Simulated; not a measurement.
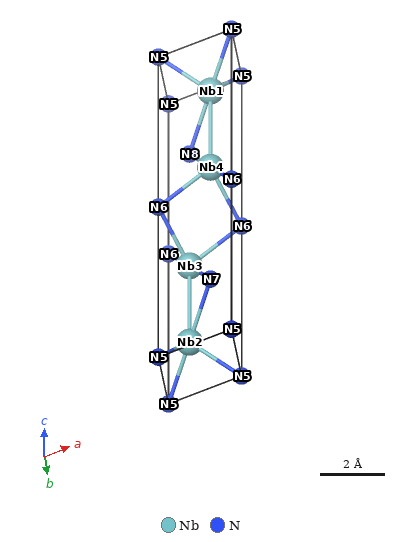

Fig. 1: The structure as given in the input (ball-and-stick view of the cell of the calculation, seen at an oblique angle; atoms are numbered from 1 in the order of the input).

**Run report: NbN, geometry relaxation (part 1 of 2)**

NbN (8 atoms in the cell), computed with DFT, PBE, plane waves, PAW, no spin polarisation.

The structure derives from a Materials Project entry. Figures and captions count atoms from 1; the log counts them from 0 in places.

Input
```yaml
crystal:
  lattice:
    - [2.8423594231, 0.0, 0.0]
    - [-1.4211797116, 2.4615554671, 0.0]
    - [0.0, 0.0, 10.9813572203]
  atoms:
    - { symbol: Nb, position: [0.6666666667, 0.3333333333, 0.8771784435] }
    - { symbol: Nb, position: [0.3333333333, 0.6666666667, 0.1228215565] }
    - { symbol: Nb, position: [0.3333333333, 0.6666666667, 0.3771784435] }
    - { symbol: Nb, position: [0.6666666667, 0.3333333333, 0.6228215565] }
    - { symbol: "N", position: [0.0, 0.0, 0.0] }
    - { symbol: "N", position: [0.0, 0.0, 0.5] }
    - { symbol: "N", position: [0.6666666667, 0.3333333333, 0.25] }
    - { symbol: "N", position: [0.3333333333, 0.6666666667, 0.75] }
basis:
  ecutwfc: 420
kpoints:
  mp_grid: { grid: [6, 6, 2] }
hamiltonian:
  xc: pbe
scf:
  occupations: { method: fermi_dirac, width: 0.15 }
output:
  forces: true
  stress: true
  eigenvalues: true
relax:
  adjacent_minimum: "off"
  f_tol: 0.01
  max_steps: 30
  cell: { stress_tol: 0.1, fix: [volume] }
```

Command:
```bash
dft run input.yaml --threads 1 --pin off --max-ram 2560MiB --backend cpu --events-out ev --progress --plain --runs-dir out
```

What the program printed
```
band count auto-derived: 45 (N_el = 72.0; filled up to band 36; 44 by the electrons, moments and atoms)
Engine: dft, aarch64-unknown-linux-gnu
Pseudopotentials: kind: paw
Pseudopotential: Nb, paw, valence charge 13, recommended cutoff 420 eV (normal), Nb.paw
Pseudopotential: N, paw, valence charge 5, recommended cutoff 420 eV (normal), N.paw
Functional definition: PBE
  parameter kappa = 0.804
  parameter beta = 0.06672455060314922
  exchange = pbe_x(kappa = kappa, mu = beta*pi^2/3)
  correlation = pbe_c(beta = beta)
Crystal: 8 atoms, lattice volume = 76.832 Å³
Basis set: ecut = 420 eV, 1513 PW (Γ), exchange–correlation on 40×40×150 points (8 copies of the dense FFT grid, shifted against one another)
Bands: 45, of which v1, the nominal top of the filled ones, is band 36 counted from 1 (35 counted from 0)
Symmetry: 24 space group operations
Space group: P63/mmc (ITA 194), of the structure as read, at distance tolerance 4.3e-5 Å
k-points: 14 of 72
Non-local potential: Nb, projectors of the file, l = 0: 3, l = 1: 2, l = 2: 2, l = 3: 1
Non-local potential: N, projectors of the file, l = 0: 2, l = 1: 2, l = 2: 1
PAW form: soft (Blöchl's): semilocal exchange-correlation on the pseudo side does not see the compensation charge
PAW one-centre angular grid: Nb, 590 points (default); XC on 64 Gauss nodes
PAW one-centre angular grid: N, 110 points (default); XC on 64 Gauss nodes
Initial density: superposition of atomic densities (neutral atoms: chi_scale 0, normalization atom), corrected by the library's trained network
Initial wavefunctions: pseudopotential atomic-orbital guess
Functional: x = pbe(κ = 0.804, μ = 0.2195149727645171), c = pbe(β = 0.06672455060314922)
SCF iter   1: F=—  HF=-19751.457553 eV  |F-HF|=—  |Δ(HF+E_count)|=         —  Δρ=9.71e-3  dr2=6.11e-2  ethr=1.77e-3  ⟨swp⟩=5.6  Hψ=2438  notcnv=0
preconditioner: auto → Kerker (q_TF=auto, 2.699 Å⁻¹)  [metal: Δε(μ)=0.117 eV  Ē_g=18.863 eV  σ=0.150 eV  W_gap=0.19  n_scr=26 (ndim 8)  ℏωp=33.9 eV  f_vac=0.000  D(μ)=3.23/eV (n_scr^D=26)]
SCF iter   2: F=—  HF=-19751.444577 eV  |F-HF|=—  |Δ(HF+E_count)|=   1.30e-2  Δρ=4.44e-3  dr2=1.05e-2  ethr=8.49e-5  ⟨swp⟩=2.4  Hψ=924  notcnv=0
SCF iter   3: F=—  HF=-19751.443104 eV  |F-HF|=—  |Δ(HF+E_count)|=   1.47e-3  Δρ=1.80e-3  dr2=2.14e-3  ethr=1.46e-5  ⟨swp⟩=1.4  Hψ=728  notcnv=0
SCF iter   4: F=—  HF=-19751.442775 eV  |F-HF|=—  |Δ(HF+E_count)|=   3.29e-4  Δρ=3.19e-4  dr2=1.24e-4  ethr=2.97e-6  ⟨swp⟩=2.7  Hψ=1026  notcnv=0
SCF iter   5: F=—  HF=-19751.442758 eV  |F-HF|=—  |Δ(HF+E_count)|=   1.68e-5  Δρ=9.74e-5  dr2=9.90e-6  ethr=1.72e-7  ⟨swp⟩=2.1  Hψ=819  notcnv=0
SCF iter   6: F=—  HF=-19751.442760 eV  |F-HF|=—  |Δ(HF+E_count)|=   1.58e-6  Δρ=6.58e-5  dr2=5.30e-6  ethr=1.37e-8  ⟨swp⟩=2.0  Hψ=907  notcnv=0
SCF iter   7: F=—  HF=-19751.442759 eV  |F-HF|=—  |Δ(HF+E_count)|=   8.49e-7  Δρ=1.27e-5  dr2=2.01e-7  ethr=7.36e-9  ⟨swp⟩=2.0  Hψ=874  notcnv=0
SCF iter   8: F=-19751.442759 eV  HF=-19751.442759 eV  |F-HF|=1.35e-10  |Δ(HF+E_count)|=   1.30e-8  Δρ=2.88e-6  dr2=3.61e-9  ethr=1.39e-10  ⟨swp⟩=4.4  Hψ=2098  notcnv=0
SCF 1 converged in 8 iterations: F = -19751.442759 eV  dr2 = 3.61e-9
  greatest PAW one-centre occupation: 0.998 electrons in one spin orbital (limit 2), on the Nb atom at site 3 (counted from 0), in its partial waves of l = 0
relax step   1: F+E_penalty+E_count = -19751.44275909 eV  Δ(F+E_penalty+E_count) = +0.000e0 eV  max|allowed force component| = 3.265e-2 eV/Å  Δτ_max = 0.0000 Å  P = +50.231 GPa  Ω = 76.832 Å³  fix = [volume]  reactions: volume +50.231 GPa  (8 SCF iters, dr2 threshold 1.00e-7 eV, accepted)
Initial density: handed on by an earlier stage of this run
Initial wavefunctions: those handed on with the density
iter 1 solved again at ethr=1.84e-6 eV; its pass at ethr=3.10e-3 eV (dr2=1.33e-3 eV) is discarded
SCF iter   1: F=—  HF=-19751.445403 eV  |F-HF|=—  |Δ(HF+E_count)|=         —  Δρ=1.27e-3  dr2=1.35e-3  ethr=1.84e-6  ⟨swp⟩=2.4  Hψ=3160  notcnv=0
preconditioner: auto → Kerker (q_TF=auto, 2.699 Å⁻¹)  [metal: Δε(μ)=0.189 eV  Ē_g=18.838 eV  σ=0.150 eV  W_gap=0.30  n_scr=26 (ndim 8)  ℏωp=33.9 eV  f_vac=0.000  D(μ)=3.06/eV (n_scr^D=26)]
SCF iter   2: F=—  HF=-19751.445121 eV  |F-HF|=—  |Δ(HF+E_count)|=   2.82e-4  Δρ=7.01e-4  dr2=4.25e-4  ethr=1.84e-6  ⟨swp⟩=2.1  Hψ=731  notcnv=0
SCF iter   3: F=—  HF=-19751.444990 eV  |F-HF|=—  |Δ(HF+E_count)|=   1.31e-4  Δρ=2.76e-4  dr2=7.06e-5  ethr=5.90e-7  ⟨swp⟩=2.4  Hψ=970  notcnv=0
SCF iter   4: F=—  HF=-19751.444973 eV  |F-HF|=—  |Δ(HF+E_count)|=   1.77e-5  Δρ=6.63e-5  dr2=1.91e-6  ethr=9.81e-8  ⟨swp⟩=2.0  Hψ=882  notcnv=0
SCF iter   5: F=-19751.444972 eV  HF=-19751.444973 eV  |F-HF|=3.32e-7  |Δ(HF+E_count)|=   9.26e-9  Δρ=2.00e-5  dr2=4.14e-7  ethr=1.11e-9  ⟨swp⟩=5.9  Hψ=2528  notcnv=0
SCF 2 converged in 5 iterations: F = -19751.444972 eV  dr2 = 4.14e-7
relax step   2: F+E_penalty+E_count = -19751.44497229 eV  Δ(F+E_penalty+E_count) = -2.213e-3 eV  max|allowed force component| = 9.606e-2 eV/Å  Δτ_max = 0.0004 Å  P = +49.791 GPa  Ω = 76.832 Å³  energy of the carried Pulay correction = -3.714e-17 eV  fix = [volume]  reactions: volume +49.791 GPa  (5 SCF iters, dr2 threshold 8.00e-7 eV, accepted)
iter 1 solved again at ethr=4.08e-7 eV; its pass at ethr=3.10e-3 eV (dr2=2.94e-4 eV) is discarded
SCF iter   1: F=—  HF=-19751.445550 eV  |F-HF|=—  |Δ(HF+E_count)|=         —  Δρ=4.97e-4  dr2=2.59e-4  ethr=4.08e-7  ⟨swp⟩=2.6  Hψ=2855  notcnv=0
preconditioner: auto → Kerker (q_TF=auto, 2.699 Å⁻¹)  [metal: Δε(μ)=0.164 eV  Ē_g=18.842 eV  σ=0.150 eV  W_gap=0.26  n_scr=26 (ndim 8)  ℏωp=33.9 eV  f_vac=0.000  D(μ)=3.10/eV (n_scr^D=26)]
SCF iter   2: F=—  HF=-19751.445507 eV  |F-HF|=—  |Δ(HF+E_count)|=   4.31e-5  Δρ=1.96e-4  dr2=3.82e-5  ethr=3.60e-7  ⟨swp⟩=2.0  Hψ=838  notcnv=0
SCF iter   3: F=—  HF=-19751.445498 eV  |F-HF|=—  |Δ(HF+E_count)|=   8.85e-6  Δρ=8.70e-5  dr2=9.82e-6  ethr=5.31e-8  ⟨swp⟩=1.9  Hψ=770  notcnv=0
SCF iter   4: F=-19751.445495 eV  HF=-19751.445495 eV  |F-HF|=1.36e-7  |Δ(HF+E_count)|=   2.69e-6  Δρ=1.93e-5  dr2=2.59e-7  ethr=1.11e-9  ⟨swp⟩=4.3  Hψ=2775  notcnv=0
SCF 3 converged in 4 iterations: F = -19751.445495 eV  dr2 = 2.59e-7
relax step   3: F+E_penalty+E_count = -19751.44549528 eV  Δ(F+E_penalty+E_count) = -5.230e-4 eV  max|allowed force component| = 1.422e-2 eV/Å  Δτ_max = 0.0011 Å  P = +49.897 GPa  Ω = 76.832 Å³  energy of the carried Pulay correction = +7.428e-17 eV  fix = [volume]  reactions: volume +49.897 GPa  (4 SCF iters, dr2 threshold 8.00e-7 eV, accepted)
iter 1 solved again at ethr=1.47e-8 eV; its pass at ethr=3.10e-3 eV (dr2=1.06e-5 eV) is discarded
SCF iter   1: F=—  HF=-19751.445507 eV  |F-HF|=—  |Δ(HF+E_count)|=         —  Δρ=7.32e-5  dr2=8.14e-6  ethr=1.47e-8  ⟨swp⟩=3.0  Hψ=2875  notcnv=0
preconditioner: auto → Kerker (q_TF=auto, 2.699 Å⁻¹)  [metal: Δε(μ)=0.161 eV  Ē_g=18.841 eV  σ=0.150 eV  W_gap=0.26  n_scr=26 (ndim 8)  ℏωp=33.9 eV  f_vac=0.000  D(μ)=3.10/eV (n_scr^D=26)]
SCF iter   2: F=—  HF=-19751.445506 eV  |F-HF|=—  |Δ(HF+E_count)|=   8.54e-7  Δρ=2.69e-5  dr2=1.40e-6  ethr=1.13e-8  ⟨swp⟩=2.1  Hψ=794  notcnv=0
SCF iter   3: F=—  HF=-19751.445506 eV  |F-HF|=—  |Δ(HF+E_count)|=   2.10e-7  Δρ=1.32e-5  dr2=5.31e-7  ethr=1.94e-9  ⟨swp⟩=1.4  Hψ=675  notcnv=0
SCF iter   4: F=—  HF=-19751.445506 eV  |F-HF|=—  |Δ(HF+E_count)|=   1.27e-7  Δρ=6.09e-6  dr2=2.81e-8  ethr=7.38e-10  ⟨swp⟩=2.0  Hψ=862  notcnv=0
SCF iter   5: F=-19751.445506 eV  HF=-19751.445506 eV  |F-HF|=2.95e-9  |Δ(HF+E_count)|=   6.43e-9  Δρ=2.76e-6  dr2=4.78e-9  ethr=1.76e-11  ⟨swp⟩=4.2  Hψ=2036  notcnv=0
SCF 4 converged in 5 iterations: F = -19751.445506 eV  dr2 = 4.78e-9
relax step   4: F+E_penalty+E_count = -19751.44550581 eV  Δ(F+E_penalty+E_count) = -1.054e-5 eV  max|allowed force component| = 2.090e-3 eV/Å  Δτ_max = 0.0003 Å  P = +49.890 GPa  Ω = 76.832 Å³  energy of the carried Pulay correction = +7.428e-17 eV  fix = [volume]  reactions: volume +49.890 GPa  (5 SCF iters, dr2 threshold 1.26e-8 eV, accepted)
Initial wavefunctions: pseudopotential atomic-orbital guess (no wavefunctions were taken with the density)
iter 1 solved again at ethr=4.42e-8 eV; its pass at ethr=3.10e-3 eV (dr2=3.18e-5 eV) is discarded
SCF iter   1: F=—  HF=-19751.445373 eV  |F-HF|=—  |Δ(HF+E_count)|=         —  Δρ=3.66e-5  dr2=9.26e-8  ethr=4.42e-8  ⟨swp⟩=3.5  Hψ=4252  notcnv=0
preconditioner: auto → Kerker (q_TF=auto, 2.699 Å⁻¹)  [metal: Δε(μ)=0.160 eV  Ē_g=18.841 eV  σ=0.150 eV  W_gap=0.26  n_scr=26 (ndim 8)  ℏωp=33.9 eV  f_vac=0.000  D(μ)=3.10/eV (n_scr^D=26)]
SCF iter   2: F=—  HF=-19751.445375 eV  |F-HF|=—  |Δ(HF+E_count)|=   1.79e-6  Δρ=1.94e-5  dr2=2.52e-8  ethr=1.29e-10  ⟨swp⟩=2.1  Hψ=1165  notcnv=0
SCF iter   3: F=—  HF=-19751.445375 eV  |F-HF|=—  |Δ(HF+E_count)|=   2.18e-7  Δρ=1.60e-6  dr2=1.01e-9  ethr=3.50e-11  ⟨swp⟩=2.0  Hψ=911  notcnv=0
SCF iter   4: F=-19751.445375 eV  HF=-19751.445375 eV  |F-HF|=0.00e0  |Δ(HF+E_count)|=  3.93e-10  Δρ=3.89e-7  dr2=1.08e-10  ethr=1.00e-12  ⟨swp⟩=4.9  Hψ=2140  notcnv=0
SCF 5 converged in 4 iterations: F = -19751.445375 eV  dr2 = 1.08e-10
relax step   5: F+E_penalty+E_count = -19751.44537508 eV  Δ(F+E_penalty+E_count) = +1.307e-4 eV  max|allowed force component| = 2.092e-3 eV/Å  Δτ_max = 0.0000 Å  P = +49.890 GPa  Ω = 76.832 Å³  fix = [volume]  reactions: volume +49.890 GPa  stress off target by 4.33e-2 GPa on what of the cell is left free  SCF on the basis re-selected at this cell (its energy is not comparable with the rows above)  (4 SCF iters)
```

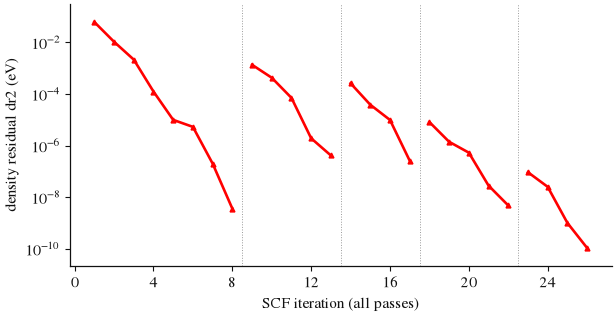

Fig. 2: Convergence of the self-consistent field: density residual dr2 against the SCF iteration. The dotted lines part the SCF passes of the relaxation: geometry steps, rejected trials and re-solves on a re-selected basis. The 5 passes take 4 to 8 iterations each, 26 in all.

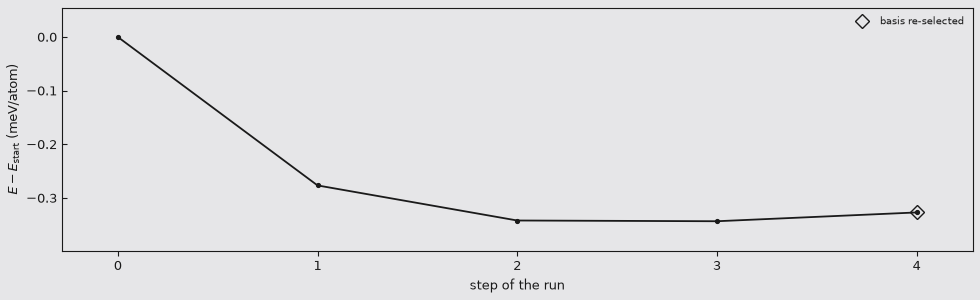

Fig. 3: Progress of the relaxation, step by step (the first geometry is step 0 here and step 1 in the log). The atoms keep their places relative to the cell (all moves are under 0.005 Å). Distances before and after: Nb1–Nb4 2.793 → 2.805 Å, Nb1–Nb1 2.842 → 2.835 Å. The space group stays P6_3/mmc (No. 194). After 3 geometry steps the energy has fallen by 0.3 meV per atom. Largest force component: 0.033 eV/Å at the start, 0.0021 eV/Å at the end. The pressure goes from 50.23 to 49.89 GPa. A last SCF at the same geometry on a re-selected plane-wave basis shifts the energy by +0.0 meV per atom. (Atoms are counted from 1 in the order of the input.)

Timing: the PBE fixed-volume relaxation behind this (8 atoms in its input) took 25 s of wall time on one thread of Arm Neoverse N1, with a peak memory of 0.35 GiB. The host was shared, and the program was a development build.
